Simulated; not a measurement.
# BN: one change and its effect

System: BN (Fmm2, 2 atoms in the cell).
Method of run A: DFT PBE0, scalar-relativistic, plane waves, PAW, no spin polarisation.

The structure derives from a Materials Project entry. Text and figures count atoms from 1; the logs count them from 0 in places.

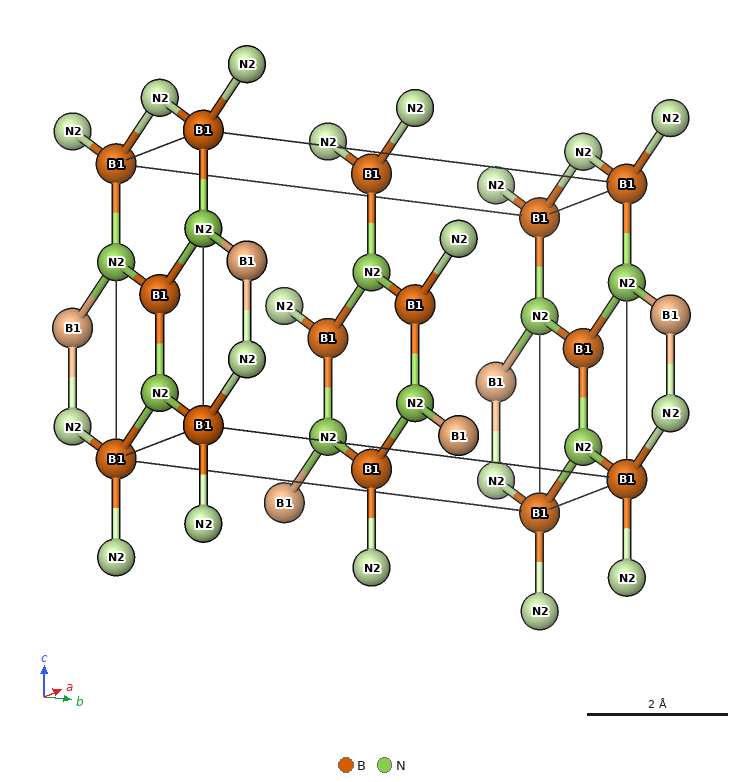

Fig. 1: The structure as given in the input (ball-and-stick view of the cell 4 times as large as that of the calculation, set on its symmetry axes, seen at an oblique angle; neighbours outside the cell are drawn fainter; atoms are numbered from 1 in the order of the input).

**Input file, run A**
```yaml
crystal:
  lattice:
    - [0.0, 3.49531583, 2.16609124]
    - [1.2516321, 0.0, 2.16609124]
    - [1.2516321, 3.49531583, 0.0]
  atoms:
    - { symbol: B, position: [4.865e-05, 4.865e-05, 0.99995135] }
    - { symbol: "N", position: [0.66665134, 0.66665134, 0.33334866] }
basis:
  ecutwfc: 420
kpoints:
  mp_grid: { grid: [8, 8, 8] }
hamiltonian:
  xc: pbe0
scf:
  occupations: { method: gaussian, width: 0.02 }
output:
  forces: true
  stress: true
  eigenvalues: true
```

Command:
```bash
dft run input.yaml --threads 1 --pin off --max-ram 2560MiB --backend cpu --events-out ev --progress --plain --runs-dir out
```

Hardware: 1 thread of Intel Xeon @ 2.70GHz, 189 GiB of memory available, shared host.

**Output, shortened to warnings, some set-up lines, iterations and results (run A)**
```
Warning: output.stress: scf.convergence.dr2_threshold = 1e-7 eV (the SCF's general default) is looser than the 2e-10 eV advised for a printed stress (1e-10 eV for each atom of the cell: 2). What an SCF threshold leaves in a stress goes as its square root, and in the free energy as the threshold itself, and one threshold admits the most on a small cell: of the crystals measured, under no hybrid …
Warning: output.stress: scf.exx.energy_threshold = 1e-6 eV is looser than the 2e-8 eV advised for a stress under a hybrid functional (1e-8 eV for each atom of the cell: 2). Every SCF of the exchange loop can meet its threshold on dr2 while the loop round them stops early: no threshold on dr2 bounds what that leaves in the stress. Set scf.exx.energy_threshold to 2e-8 eV or tighter. The threshold …
Basis set: ecut = 420 eV, 365 PW (Γ), exchange–correlation on 60×36×50 points (8 copies of the dense FFT grid, shifted against one another)
Symmetry: 4 space group operations
k-points: 95 of 512 (time reversal used)
Initial density: superposition of atomic densities (neutral atoms: chi_scale 0, normalization atom), corrected by the library's trained network
[...]
SCF iter   1: F=—  HF=-542.411836 eV  |F-HF|=—  |Δ(HF+E_count)|=         —  Δρ=1.95e-3  dr2=2.88e-4  ethr=1.77e-3  ⟨swp⟩=2.1  Hψ=5295  notcnv=0
SCF iter   2: F=-542.412582 eV  HF=-542.412382 eV  |F-HF|=2.00e-4  |Δ(HF+E_count)|=   5.46e-4  Δρ=8.55e-4  dr2=3.62e-5  ethr=3.60e-6  ⟨swp⟩=3.4  Hψ=1831  notcnv=0  defer=7
SCF 1 stopped early in 2 iterations: F = -542.412582 eV  dr2 = 3.62e-5
SCF iter   1: F=—  HF=-542.636196 eV  |F-HF|=—  |Δ(HF+E_count)|=         —  Δρ=7.37e-3  dr2=6.98e-3  ethr=4.53e-6  ⟨swp⟩=6.5  Hψ=3665  notcnv=0
SCF iter   2: F=—  HF=-542.633917 eV  |F-HF|=—  |Δ(HF+E_count)|=   2.28e-3  Δρ=3.45e-3  dr2=1.43e-3  ethr=4.53e-6  ⟨swp⟩=3.3  Hψ=2133  notcnv=0  defer=1
[... 5 lines ...]
SCF iter   1: F=—  HF=-542.637907 eV  |F-HF|=—  |Δ(HF+E_count)|=         —  Δρ=7.01e-5  dr2=6.35e-7  ethr=5.98e-7  ⟨swp⟩=3.8  Hψ=1890  notcnv=0
SCF iter   2: F=—  HF=-542.637907 eV  |F-HF|=—  |Δ(HF+E_count)|=   1.46e-7  Δρ=1.64e-5  dr2=7.98e-8  ethr=6.77e-9  ⟨swp⟩=3.0  Hψ=1384  notcnv=0
SCF iter   3: F=—  HF=-542.637907 eV  |F-HF|=—  |Δ(HF+E_count)|=   2.38e-7  Δρ=1.31e-5  dr2=1.94e-8  ethr=1.83e-10  ⟨swp⟩=3.3  Hψ=1704  notcnv=0  defer=4
SCF iter   4: F=-542.637907 eV  HF=-542.637907 eV  |F-HF|=2.01e-10  |Δ(HF+E_count)|=   2.90e-9  Δρ=3.38e-6  dr2=6.82e-10  ethr=1.83e-10  ⟨swp⟩=3.0  Hψ=1328  notcnv=0  defer=4
SCF 3 converged in 4 iterations: F = -542.637907 eV  dr2 = 6.82e-10
  Residual-converged pass: ⟨swp⟩=3.4  Hψ=1567  notcnv=0  max |occ|·‖R‖ = 4.4e-7 eV (tolerance 4.4e-7 eV)  dr2=6.61e-10  dr2_onsite=1.03e-10  max |Δocc| = 0.0e0
hybrid outer 2: dexx = +3.366e-7 eV, tail = 4.63e-9 eV, Δε = 2.51e-3 eV (about 6.35e-5 eV left of the loop's levels), ΔF = 8.40e-5 eV/Å (tail 1.38e-4)
hybrid SCF converged: 2 outer / 10 inner (+2 warm-up), last move |dexx| = 3.37e-7 eV, tail = 4.63e-9 eV
Stability not checked: this state was not tested for a lower state beside it, because the functional holds exact exchange (a hybrid, or Hartree-Fock), whose exchange loop this test does not read (fock_operator; see scf.lower_state_search)
Free energy (F): -542.637907 eV
Frozen-core exchange: fock
Harris-Foulkes:  -542.637907 eV  (|F-HF|=2.01e-10)
Internal energy: -542.637907 eV  (E = F + TS)
E sigma→0 (E₀):  -542.637907 eV
Fermi energy:    6.079206 eV
--- Per-component energies (eV) ---
  E_band       = -38.943690
  E_kinetic    = 183.499400
  E_local      = -372.720862  (includes V_loc(G=0)·N_el)
  E_nonlocal   = 56.885800
  E_hartree    = 123.252699
  E_xc         = -71.454946
  E_vxc        = -88.595255  (∫ρ·V_xc dr)
  E_exx        = -22.707202  (= α·E_x^exact, valence–valence)
  E_paw        = -205.074899  (= ΣΔE_a)
  E_vpaw       = -19.103577  (= ΣTr[D̂ρ^β])
  E_aug_tail   = 0.000099  (compensation charges beyond the density's cutoff)
  E_ewald      = -234.283781
  E_core_change = -0.034215  (= ΣΔE_core)
  E_smearing   = -0.000000  (= −TS)
  E_closure    = -0.000000  (closes the sum)
  Σ components = -542.637907   (vs F -542.637907, Δ=-1.14e-13)
--- Forces (eV/Å), atoms counted from 1 ---
  atom   1  B     -0.00000000     0.00000000     0.00978095
  atom   2  N      0.00000000    -0.00000000    -0.00977917
  max |Σ_I F_I| component: 1.78e-6 eV/Å
--- Stress (GPa, compression-positive) ---
       -3.004031       0.000000       0.000000
        0.000000       1.300536      -0.000000
        0.000000      -0.000000      -2.996454
  P = ⅓ Tr σ = -1.5666 GPa (-15.666 kbar)
```

For run B the input was changed thus:
```diff
-  mp_grid: { grid: [8, 8, 8] }
+  mp_grid: { grid: [10, 10, 10] }
```

What does this change do to the results?

The free energy of run B is 0.02 meV per atom lower, which measures how much it depends on this numerical setting. The gap on the mesh goes from 5.80 to 5.88 eV. The number of SCF iterations is the same. The irreducible k-points go from 95 to 171. On the same kind of shared host run B took about 2.4 times as long.

**Output, shortened to warnings, some set-up lines, iterations and results (run B)**
```
Warning: output.stress: scf.convergence.dr2_threshold = 1e-7 eV (the SCF's general default) is looser than the 2e-10 eV advised for a printed stress (1e-10 eV for each atom of the cell: 2). What an SCF threshold leaves in a stress goes as its square root, and in the free energy as the threshold itself, and one threshold admits the most on a small cell: of the crystals measured, under no hybrid …
Warning: output.stress: scf.exx.energy_threshold = 1e-6 eV is looser than the 2e-8 eV advised for a stress under a hybrid functional (1e-8 eV for each atom of the cell: 2). Every SCF of the exchange loop can meet its threshold on dr2 while the loop round them stops early: no threshold on dr2 bounds what that leaves in the stress. Set scf.exx.energy_threshold to 2e-8 eV or tighter. The threshold …
Basis set: ecut = 420 eV, 365 PW (Γ), exchange–correlation on 60×36×50 points (8 copies of the dense FFT grid, shifted against one another)
Symmetry: 4 space group operations
k-points: 171 of 1000 (time reversal used)
Initial density: superposition of atomic densities (neutral atoms: chi_scale 0, normalization atom), corrected by the library's trained network
[...]
SCF iter   1: F=—  HF=-542.411907 eV  |F-HF|=—  |Δ(HF+E_count)|=         —  Δρ=1.96e-3  dr2=2.93e-4  ethr=1.77e-3  ⟨swp⟩=2.0  Hψ=9587  notcnv=0
SCF iter   2: F=-542.412651 eV  HF=-542.412451 eV  |F-HF|=1.99e-4  |Δ(HF+E_count)|=   5.45e-4  Δρ=8.57e-4  dr2=3.67e-5  ethr=3.66e-6  ⟨swp⟩=3.3  Hψ=3330  notcnv=0  defer=12
SCF 1 stopped early in 2 iterations: F = -542.412651 eV  dr2 = 3.67e-5
SCF iter   1: F=—  HF=-542.636061 eV  |F-HF|=—  |Δ(HF+E_count)|=         —  Δρ=7.39e-3  dr2=7.04e-3  ethr=4.59e-6  ⟨swp⟩=6.6  Hψ=6619  notcnv=0
SCF iter   2: F=—  HF=-542.633769 eV  |F-HF|=—  |Δ(HF+E_count)|=   2.29e-3  Δρ=3.46e-3  dr2=1.42e-3  ethr=4.59e-6  ⟨swp⟩=3.4  Hψ=3855  notcnv=0  defer=1
[... 5 lines ...]
SCF iter   1: F=—  HF=-542.637946 eV  |F-HF|=—  |Δ(HF+E_count)|=         —  Δρ=6.88e-5  dr2=6.06e-7  ethr=5.85e-7  ⟨swp⟩=3.9  Hψ=3434  notcnv=0
SCF iter   2: F=—  HF=-542.637946 eV  |F-HF|=—  |Δ(HF+E_count)|=   1.39e-7  Δρ=1.71e-5  dr2=8.11e-8  ethr=6.40e-9  ⟨swp⟩=3.0  Hψ=2500  notcnv=0
SCF iter   3: F=—  HF=-542.637946 eV  |F-HF|=—  |Δ(HF+E_count)|=   2.43e-7  Δρ=1.33e-5  dr2=2.14e-8  ethr=1.88e-10  ⟨swp⟩=3.2  Hψ=3099  notcnv=0  defer=12
SCF iter   4: F=-542.637946 eV  HF=-542.637946 eV  |F-HF|=3.03e-10  |Δ(HF+E_count)|=   2.02e-9  Δρ=3.18e-6  dr2=7.27e-10  ethr=1.88e-10  ⟨swp⟩=3.0  Hψ=2395  notcnv=0  defer=11
SCF 3 converged in 4 iterations: F = -542.637946 eV  dr2 = 7.27e-10
  Residual-converged pass: ⟨swp⟩=3.4  Hψ=2828  notcnv=0  max |occ|·‖R‖ = 4.4e-7 eV (tolerance 4.4e-7 eV)  dr2=7.04e-10  dr2_onsite=9.30e-11  max |Δocc| = 0.0e0
hybrid outer 2: dexx = +3.399e-7 eV, tail = 4.62e-9 eV, Δε = 2.40e-3 eV (about 6.07e-5 eV left of the loop's levels), ΔF = 2.94e-4 eV/Å (tail 1.41e-4)
hybrid SCF converged: 2 outer / 10 inner (+2 warm-up), last move |dexx| = 3.40e-7 eV, tail = 4.62e-9 eV
Stability not checked: this state was not tested for a lower state beside it, because the functional holds exact exchange (a hybrid, or Hartree-Fock), whose exchange loop this test does not read (fock_operator; see scf.lower_state_search)
Free energy (F): -542.637946 eV
Frozen-core exchange: fock
Harris-Foulkes:  -542.637946 eV  (|F-HF|=3.03e-10)
Internal energy: -542.637946 eV  (E = F + TS)
E sigma→0 (E₀):  -542.637946 eV
Fermi energy:    6.036577 eV
--- Per-component energies (eV) ---
  E_band       = -38.944275
  E_kinetic    = 183.499026
  E_local      = -372.720133  (includes V_loc(G=0)·N_el)
  E_nonlocal   = 56.885832
  E_hartree    = 123.252163
  E_xc         = -71.454942
  E_vxc        = -88.595249  (∫ρ·V_xc dr)
  E_exx        = -22.707144  (= α·E_x^exact, valence–valence)
  E_paw        = -205.074851  (= ΣΔE_a)
  E_vpaw       = -19.103529  (= ΣTr[D̂ρ^β])
  E_aug_tail   = 0.000099  (compensation charges beyond the density's cutoff)
  E_ewald      = -234.283781
  E_core_change = -0.034215  (= ΣΔE_core)
  E_smearing   = -0.000000  (= −TS)
  E_closure    = -0.000000  (closes the sum)
  Σ components = -542.637946   (vs F -542.637946, Δ=0.00e0)
--- Forces (eV/Å), atoms counted from 1 ---
  atom   1  B     -0.00000000     0.00000000     0.00980459
  atom   2  N      0.00000000    -0.00000000    -0.00980166
  max |Σ_I F_I| component: 2.92e-6 eV/Å
--- Stress (GPa, compression-positive) ---
       -3.001541       0.000000       0.000000
        0.000000       1.299220      -0.000000
        0.000000      -0.000000      -2.992617
  P = ⅓ Tr σ = -1.5650 GPa (-15.650 kbar)
```

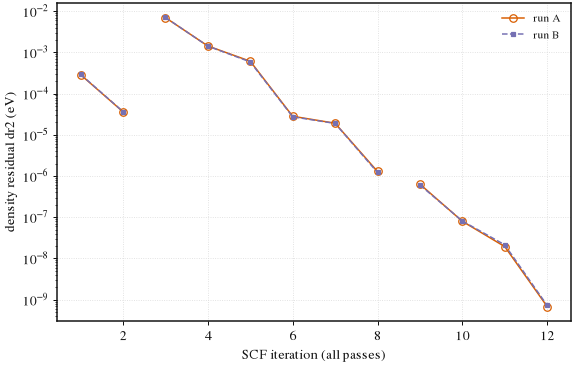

Fig. 2: Convergence of the two runs: density residual dr2 against the SCF iteration. A break in a curve parts two SCF passes. Run A takes 12 iterations in all, and run B takes 12.

**The two runs side by side**

| quantity | run A | run B |
| --- | --- | --- |
| outcome | converged | converged |
| free energy per atom (eV) | −271.3190 | −271.3190 |
| gap on the mesh (eV) | 5.80 | 5.88 |
| pressure (GPa) | −1.57 | −1.56 |
| largest force (eV/Å) | 0.010 | 0.010 |
| SCF iterations | 12 | 12 |
| irreducible k-points | 95 | 171 |
| plane waves at Γ | 365 | 365 |
| wall time (shared host) | 56 s | 2.2 min |

For both runs: Warnings: the exchange loop's threshold is looser than advised for the stress; the SCF threshold is looser than advised for the printed stress.
